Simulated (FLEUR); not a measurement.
# ErAs (Fm-3m) in FLEUR: convergence with k mesh

Aim: find how far k mesh must go before the results for ErAs settle, at LDA. This setting moves, with any that are tied to it; all else stays.

Program: FLEUR MaX-R8.1 (later development tree). These are calculated values, not measurements. Logs are shortened: lines on timing, memory, paths and dates and some standing lists are left out, and cuts for length are marked.

### 1 Starting point

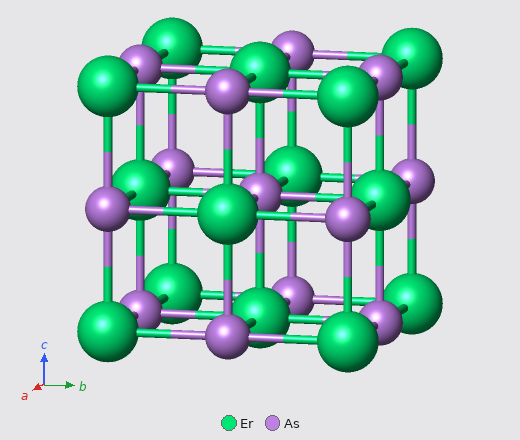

The structure, seen slightly off an axis (erbium green, arsenic purple).

### 2 With k mesh 2 × 2 × 2

File inp.xml:

```xml
<?xml version="1.0" encoding="UTF-8" standalone="no"?>
<fleurInput fleurInputVersion="0.39">
   <comment>
      ErAs                                                                                                
   </comment>
   <calculationSetup>
      <cutoffs Kmax="4.3" Gmax="13.3" GmaxXC="13.3" numbands="0"/>
      <scfLoop itmax="60" minDistance="0.00001" maxIterBroyd="15" imix="Anderson" alpha="0.05" precondParam="0.0" spinf="2.0" sdNocoIR="T"/>
      <coreElectrons ctail="T" frcor="F" kcrel="0" coretail_lmax="0"/>
      <xcFunctional name="vwn" relativisticCorrections="F"/>
      <magnetism jspins="2"/>
      <soc l_soc="F" theta="0.0" phi="0.0" spav="F"/>
      <expertModes spex="0" secvar="F"/>
      <geometryOptimization l_f="T" forcealpha="1.0" forcemix="BFGS" epsdisp="0.0005" epsforce="0.0002"/>
      <ldaU l_linMix="F" mixParam="0.05" spinf="1.0"/>
   </calculationSetup>
   <cell>
      <bzIntegration valenceElectrons="43.0" mode="hist" fermiSmearingEnergy="0.00183747">
         <kPointListSelection listName="default-1"/>
         <!-- k-points included here -->
         <xi:include xmlns:xi="http://www.w3.org/2001/XInclude" href="kpts.xml"> </xi:include>
      </bzIntegration>
      <!-- symmetry operations included here -->
      <xi:include xmlns:xi="http://www.w3.org/2001/XInclude" href="sym.xml"> </xi:include>
      <bulkLattice scale="1.0">
         <bravaisMatrix>
            <row-1>    0.0000000000000000     5.4159550731035999     5.4159550731035999</row-1>
            <row-2>    5.4159550731035999     0.0000000000000000     5.4159550731035999</row-2>
            <row-3>    5.4159550731035999     5.4159550731035999     0.0000000000000000</row-3>
         </bravaisMatrix>
      </bulkLattice>
   </cell>
   <atomSpecies>
      <species name="Erbium (Er3.001" element="Er" atomicNumber="68">
         <mtSphere radius="2.66" gridPoints="879" logIncrement="0.015"/>
         <atomicCutoffs lmax="11" lnonsphr="8"/>
         <electronConfig flipSpins="F">
            <coreConfig>(1s1/2) (2s1/2) (2p1/2) (2p3/2) (3s1/2) (3p1/2) (3p3/2) (4s1/2) (3d3/2) (3d5/2) (4p1/2) (4p3/2) (4d3/2) (4d5/2)</coreConfig>
            <valenceConfig>(5s1/2) (5p1/2) (5p3/2) (6s1/2) (4f5/2) (4f7/2)</valenceConfig>
            <stateOccupation state="(4f5/2)" spinUp="3.0" spinDown="2.1428571428571"/>
            <stateOccupation state="(4f7/2)" spinUp="4.0" spinDown="2.8571428571429"/>
         </electronConfig>
         <energyParameters s="6" p="5" d="5" f="4"/>
         <lo type="SCLO" l="0" n="5" eDeriv="0"/>
         <lo type="HELO" l="1" n="6" eDeriv="0"/>
         <lo type="HELO" l="1" n="6" eDeriv="1"/>
         <lo type="SCLO" l="2" n="5" eDeriv="2"/>
         <lo type="SCLO" l="3" n="4" eDeriv="2"/>
      </species>
      <species name="Arsenic (As)" element="As" atomicNumber="33">
         <mtSphere radius="2.28" gridPoints="761" logIncrement="0.016"/>
         <atomicCutoffs lmax="9" lnonsphr="7"/>
         <electronConfig flipSpins="F">
            <coreConfig>(1s1/2) (2s1/2) (2p1/2) (2p3/2) (3s1/2)</coreConfig>
            <valenceConfig>(3p1/2) (3p3/2) (4s1/2) (3d3/2) (3d5/2) (4p1/2) (4p3/2)</valenceConfig>
            <stateOccupation state="(4p1/2)" spinUp="0.500000" spinDown="0.500000"/>
            <stateOccupation state="(4p3/2)" spinUp="1.000000" spinDown="1.000000"/>
         </electronConfig>
         <energyParameters s="4" p="4" d="3" f="4"/>
         <lo type="SCLO" l="1" n="3" eDeriv="0"/>
         <lo type="SCLO" l="1" n="3" eDeriv="1"/>
         <lo type="HELO" l="2" n="4" eDeriv="0"/>
         <lo type="HELO" l="2" n="4" eDeriv="1"/>
         <lo type="SCLO" l="0" n="4" eDeriv="2"/>
         <lo type="SCLO" l="3" n="4" eDeriv="2"/>
      </species>
   </atomSpecies>
   <atomGroups>
      <atomGroup species="Erbium (Er3.001">
         <relPos label="                   1">.0000000000 .0000000000 .0000000000</relPos>
         <force calculate="T" relaxXYZ="TTT"/>
      </atomGroup>
      <atomGroup species="Arsenic (As)">
         <relPos label="                   2">1.000/2.000 1.000/2.000 1.000/2.000</relPos>
         <force calculate="T" relaxXYZ="TTT"/>
      </atomGroup>
   </atomGroups>
   <output dos="F" band="F" slice="F">
      <checks vchk="F" cdinf="F"/>
      <bandDOS minEnergy="-.5*Htr" maxEnergy="0.5*Htr" sigma="0.015" storeEVData="T"/>
      <vacuumDOS vacdos="F" integ="F" star="F" nstars="0" locx1="0.0" locy1="0.0" locx2="0.0" locy2="0.0" nstm="0" tworkf="0.0"/>
      <unfoldingBand unfoldBand="F" supercellX="1" supercellY="1" supercellZ="1"/>
      <plotting iplot="0" polar="F">
         <plot TwoD="T" vec1="  1.0  0.0  0.0" vec2="  0.0  1.0  0.0" vec3="  0.0  0.0  1.0" zero="  0.0  0.0  0.0" file="plot"/>
      </plotting>
      <chargeDensitySlicing numkpt="0" minEigenval="0.0" maxEigenval="0.0" nnne="0" pallst="F"/>
      <specialOutput eonly="F"/>
      <moessbauerParams electricFieldGradient="T" isomerShift="T" coreHyperfine="T" valenceHyperfine="T"/>
      <magneticCircularDichroism mcd="F" energyLo="-10.0" energyUp="0.0"/>
   </output>
  <!-- We include the file relax.xml here to enable relaxations (see documentation) -->
  <xi:include xmlns:xi="http://www.w3.org/2001/XInclude" href="relax.xml"> <xi:fallback/> </xi:include>
</fleurInput>
```

File crystal.txt:

```
ErAs
&input cartesian=F /
0.0000000000  2.8660000000  2.8660000000
2.8660000000  0.0000000000  2.8660000000
2.8660000000  2.8660000000  0.0000000000
1.8897261246
1.0 1.0 1.0

2
68 0.0000000000  0.0000000000  0.0000000000 : 3.001
33 0.5000000000  0.5000000000  0.5000000000

&kpt div1=2 div2=2 div3=2 gamma=T /
```

Potentials or basis: all-electron, FLAPW.

On the command line:

```sh
> inpgen -f crystal.txt -profile fastHighL
> # inp.xml edited to the form shown
> fleur_MPI
```

It took 46 s on 1 thread of Intel Xeon 6975P-C (Granite Rapids), shared host; peak memory 0.07 GiB.

What came out:

```
Free energy                                           : -417685.5698 eV
Band gap on the k mesh                                : none (metal or under the smearing width)
Net moment                                            : 2.98 μB per cell
Site moments                                          : Er +2.60; As +0.08 μB
Valence electrons inside the program's atomic spheres : Er 20.09; As 19.29 (radii Er 2.66, As 2.28 bohr)
```

### 3 With k mesh 3 × 3 × 3

inp.xml is that of step 2.

crystal.txt, as its differences from that of step 2:

```diff
@@ -12,2 +12,2 @@
 
-&kpt div1=2 div2=2 div3=2 gamma=T /
+&kpt div1=3 div2=3 div3=3 gamma=T /
```

Potentials or basis: all-electron, FLAPW.

On the command line:

```sh
> inpgen -f crystal.txt -profile fastHighL
> # inp.xml edited to the form shown
> fleur_MPI
```

It took 43 s on 1 thread of Intel Xeon 6975P-C (Granite Rapids), shared host; peak memory 0.07 GiB.

Results:

* Free energy: -417686.2630 eV
* Band gap on the k mesh: none (metal or under the smearing width)
* Net moment: 2.67 μB per cell
* Site moments: Er +2.55; As +0.07 μB
* Valence electrons inside the program's atomic spheres: Er 20.07; As 19.31 (radii Er 2.66, As 2.28 bohr)

### 4 With k mesh 4 × 4 × 4

inp.xml is that of step 3.

crystal.txt, as its differences from that of step 3:

```diff
@@ -12,2 +12,2 @@
 
-&kpt div1=3 div2=3 div3=3 gamma=T /
+&kpt div1=4 div2=4 div3=4 gamma=T /
```

On the command line:

```sh
> inpgen -f crystal.txt -profile fastHighL
> # inp.xml edited to the form shown
> fleur_MPI
```

It took 79 s on 1 thread of Intel Xeon 6975P-C (Granite Rapids), shared host; peak memory 0.07 GiB.

Results:

* Free energy: -417686.3439 eV
* Band gap on the k mesh: none (metal or under the smearing width)
* Net moment: 2.60 μB per cell
* Site moments: Er +2.56; As +0.03 μB
* Valence electrons inside the program's atomic spheres: Er 20.07; As 19.29 (radii Er 2.66, As 2.28 bohr)

### 5 With k mesh 6 × 6 × 6

inp.xml is that of step 4.

crystal.txt, as its differences from that of step 4:

```diff
@@ -12,2 +12,2 @@
 
-&kpt div1=4 div2=4 div3=4 gamma=T /
+&kpt div1=6 div2=6 div3=6 gamma=T /
```

On the command line:

```sh
> inpgen -f crystal.txt -profile fastHighL
> # inp.xml edited to the form shown
> fleur_MPI
```

Wall time 2.3 min (1 thread of Intel Xeon 6975P-C (Granite Rapids), shared host); peak memory 0.07 GiB.

What came out:

| Quantity | Value |
| --- | --- |
| Free energy | -417686.3639 eV |
| Band gap on the k mesh | none (metal or under the smearing width) |
| Net moment | 2.64 μB per cell |
| Site moments | Er +2.58; As +0.03 μB |
| Valence electrons inside the program's atomic spheres | Er 20.06; As 19.29 (radii Er 2.66, As 2.28 bohr) |

### 6 With k mesh 7 × 7 × 7

inp.xml is that of step 5.

crystal.txt, as its differences from that of step 5:

```diff
@@ -12,2 +12,2 @@
 
-&kpt div1=6 div2=6 div3=6 gamma=T /
+&kpt div1=7 div2=7 div3=7 gamma=T /
```

Potentials or basis: all-electron, FLAPW.

On the command line:

```sh
> inpgen -f crystal.txt -profile fastHighL
> # inp.xml edited to the form shown
> fleur_MPI
```

It took 2.4 min on 1 thread of Intel Xeon 6975P-C (Granite Rapids), shared host; peak memory 0.07 GiB.

What came out:

- Free energy: -417686.3641 eV
- Band gap on the k mesh: none (metal or under the smearing width)
- Net moment: 2.71 μB per cell
- Site moments: Er +2.61; As +0.05 μB
- Valence electrons inside the program's atomic spheres: Er 20.06; As 19.29 (radii Er 2.66, As 2.28 bohr)

### 7 With k mesh 8 × 8 × 8

inp.xml is that of step 6.

crystal.txt, as its differences from that of step 6:

```diff
@@ -12,2 +12,2 @@
 
-&kpt div1=7 div2=7 div3=7 gamma=T /
+&kpt div1=8 div2=8 div3=8 gamma=T /
```

On the command line:

```sh
> inpgen -f crystal.txt -profile fastHighL
> # inp.xml edited to the form shown
> fleur_MPI
```

Run time: 3.4 min. Hardware: 1 thread of Intel Xeon 6975P-C (Granite Rapids), shared host; peak memory 0.08 GiB.

Results:

| Quantity | Value |
| --- | --- |
| Free energy | -417686.3610 eV |
| Band gap on the k mesh | none (metal or under the smearing width) |
| Net moment | 2.71 μB per cell |
| Site moments | Er +2.61; As +0.05 μB |
| Valence electrons inside the program's atomic spheres | Er 20.06; As 19.29 (radii Er 2.66, As 2.28 bohr) |

### 8 With k mesh 10 × 10 × 10

inp.xml is that of step 7.

crystal.txt, as its differences from that of step 7:

```diff
@@ -12,2 +12,2 @@
 
-&kpt div1=8 div2=8 div3=8 gamma=T /
+&kpt div1=10 div2=10 div3=10 gamma=T /
```

On the command line:

```sh
> inpgen -f crystal.txt -profile fastHighL
> # inp.xml edited to the form shown
> fleur_MPI
```

Wall time 5.2 min (1 thread of Intel Xeon 6975P-C (Granite Rapids), shared host); peak memory 0.08 GiB.

What came out:

```yaml
Free_energy: -417686.3629 eV
Band_gap_on_the_k_mesh: none (metal or under the smearing width)
Net_moment: 2.71 μB per cell
Site_moments: Er +2.61; As +0.04 μB
Valence_electrons_inside_the_program's_atomic_spheres: Er 20.06; As 19.29 (radii Er 2.66, As 2.28 bohr)
```

### 9 With k mesh 12 × 12 × 12

inp.xml is that of step 8.

crystal.txt, as its differences from that of step 8:

```diff
@@ -12,2 +12,2 @@
 
-&kpt div1=10 div2=10 div3=10 gamma=T /
+&kpt div1=12 div2=12 div3=12 gamma=T /
```

Potentials or basis: all-electron, FLAPW.

On the command line:

```sh
> inpgen -f crystal.txt -profile fastHighL
> # inp.xml edited to the form shown
> fleur_MPI
```

Standard output:

```text
Welcome to FLEUR        (www.flapw.de)
      MaX-Release 8.1          (www.max-centre.eu)

 ========== k-point set info ==========
 Selected k-point list: default-1
 k-point list type: mesh
 12 x 12 x 12
 Number of k points: 72

 ------------Calculation Setup---------------------------
 Number of MPI-tasks      :            1
 Number of PE/node        :            1
 Number of OMP-threads    :            1
 Most efficient MPI parallelization for:
           1           2           3           4           6           8           9          12          18          24          36          72
 Additional eigenvalue parallelization possible
 Number of basis functions:          528
 Approximate size of matrices (H+S) per k-point:         0.004 GB
 --------------------------------------------------------
 Iteration:     1   Distance:      82.94861639 me/bohr^3
 Iteration:     2   Distance:      27.46391962 me/bohr^3
 Iteration:     3   Distance:      18.13204678 me/bohr^3
 Iteration:     4   Distance:      12.92571040 me/bohr^3
 Iteration:     5   Distance:      18.22698972 me/bohr^3
 Iteration:     6   Distance:       9.00340822 me/bohr^3
 Iteration:     7   Distance:       4.96432296 me/bohr^3
 Iteration:     8   Distance:       3.73636836 me/bohr^3
 Iteration:     9   Distance:       1.31420495 me/bohr^3
 Iteration:    10   Distance:       5.98745576 me/bohr^3
[... 13 lines left out ...]
 Iteration:    24   Distance:       0.00459679 me/bohr^3
 Iteration:    25   Distance:       0.00188620 me/bohr^3
 Iteration:    26   Distance:       0.00035191 me/bohr^3
 Iteration:    27   Distance:       0.00022610 me/bohr^3
 Iteration:    28   Distance:       0.00009074 me/bohr^3
 Iteration:    29   Distance:       0.00016860 me/bohr^3
 Iteration:    30   Distance:       0.00014896 me/bohr^3
 Iteration:    31   Distance:       0.00008388 me/bohr^3
 Iteration:    32   Distance:       0.00001078 me/bohr^3
 Iteration:    33   Distance:       0.00000387 me/bohr^3

 ********************************************************************
 Run finished successfully
 Stop message:
   Structural relaxation: Done
 ********************************************************************
```

It took 8.3 min on 1 thread of Intel Xeon 6975P-C (Granite Rapids), shared host; peak memory 0.09 GiB.

Results:

```
Free energy                                           : -417686.3631 eV
Band gap on the k mesh                                : none (metal or under the smearing width)
Net moment                                            : 2.72 μB per cell
Site moments                                          : Er +2.61; As +0.05 μB
Valence electrons inside the program's atomic spheres : Er 20.06; As 19.29 (radii Er 2.66, As 2.28 bohr)
```

### 10 The series at a glance

```
      k mesh  energy less the tightest run, at zero smearing (meV/atom)  largest site moment (μB)  SCF cycles  CPU time (s)  peak memory (GiB)
   2 × 2 × 2                                                     395.57                      2.60          43            46               0.07
   3 × 3 × 3                                                      51.96                      2.55          34            43               0.07
   4 × 4 × 4                                                      10.38                      2.56          39            79               0.07
   6 × 6 × 6                                                      -0.07                      2.58          38           140               0.07
   7 × 7 × 7                                                      -0.64                      2.61          34           150               0.07
   8 × 8 × 8                                                       1.29                      2.61          34           210               0.08
10 × 10 × 10                                                       0.04                      2.61          32           310               0.08
12 × 12 × 12                                                       0.00                      2.61          34           490               0.09
```

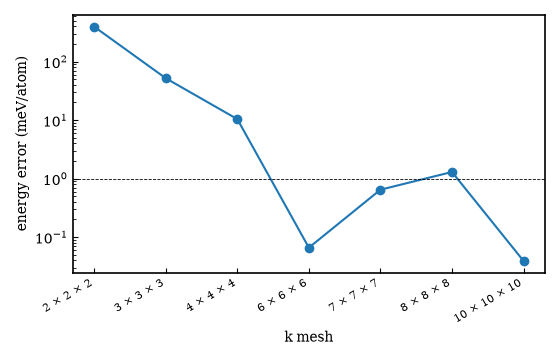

Size of the energy error against the tightest run, which is left out; errors under 0.01 meV/atom are drawn at 0.01, and the dashed line marks 1 meV/atom.

Against the tightest run, the energy stays within 1 meV/atom from 10 × 10 × 10 on; the largest site moment stays within 0.02 μB from 7 × 7 × 7 on. Meshes of other sizes hit other points, so gaps and Fermi surfaces needn't settle smoothly. The tightest run that finished is the yardstick and may itself not be fully converged.

Caveats: the magnetic or orbital state may not be the lowest; spin-orbit coupling is left out, which moves the levels of the heavy elements; without U or exact exchange the open f shell lies at the Fermi level, which spoils levels, moments and volumes.
